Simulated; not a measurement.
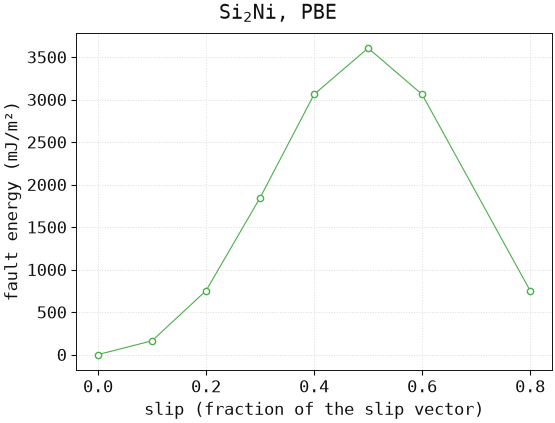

The picture above shows the fault energy against slip for Si₂Ni, space group Fm-3m (No. 225).

Structure:
```
CELL_PARAMETERS angstrom
5.44683 0.00000 0.00000
0.00000 2.72341 -2.72341
2.72341 8.17024 5.44683
ATOMIC_POSITIONS crystal
Si 0.15000 0.90000 0.10000
Si 0.55000 0.30000 0.30000
Si 0.95000 0.70000 0.50000
Si 0.35000 0.10000 0.70000
Si 0.75000 0.50000 0.90000
Si 0.45000 0.70000 0.50000
Si 0.85000 0.10000 0.70000
Si 0.25000 0.50000 0.90000
Si 0.65000 0.90000 0.10000
Si 0.05000 0.30000 0.30000
Ni 0.20000 0.20000 0.50000
Ni 0.60000 0.60000 0.70000
Ni 0.00000 0.00000 0.90000
Ni 0.40000 0.40000 0.10000
Ni 0.80000 0.80000 0.30000
```

Method: rigid slide of a crystal across a plane by tilting cell vector c, one fault a cell, unrelaxed, by plane-wave density functional theory with PAW datasets, free energies less that of the undisturbed cell; scalar-relativistic. Level: PBE, no spin polarisation.

wave cutoff 420 eV; k mesh 9×12×5; occupations Gaussian; smearing width 0.15 eV; k shift (0, 0, 0) (mesh steps); start relaxed; height of the cut 0 (fraction of cell vector c); slip vector (0, 1) (multiples of cell vectors a and b).

The points at slip 0.6 and 0.8 follow from computed ones by symmetry.

How high is the barrier to slip, and is there a metastable fault?

The highest fault energy among the points, a lower bound to the barrier to rigid slip along this vector, is 3600 mJ/m² at slip 0.5; no local minimum, hence no metastable fault, shows among the points.

Keep in mind: no spin polarisation, a magnetic state may lie lower.

Run times: 6 of the runs behind this (PBE single point; inputs of 15 atoms) took 2.5 to 3.3 min of wall time each (median 2.7 min), on 2 threads of Arm Neoverse V1. Launch command: `dft run input.yaml --threads 2 --pin off --max-ram 5120MiB --backend cpu --events-out ev --progress --plain --runs-dir out`. The hosts were shared, so the times are rough. The program was a development build.
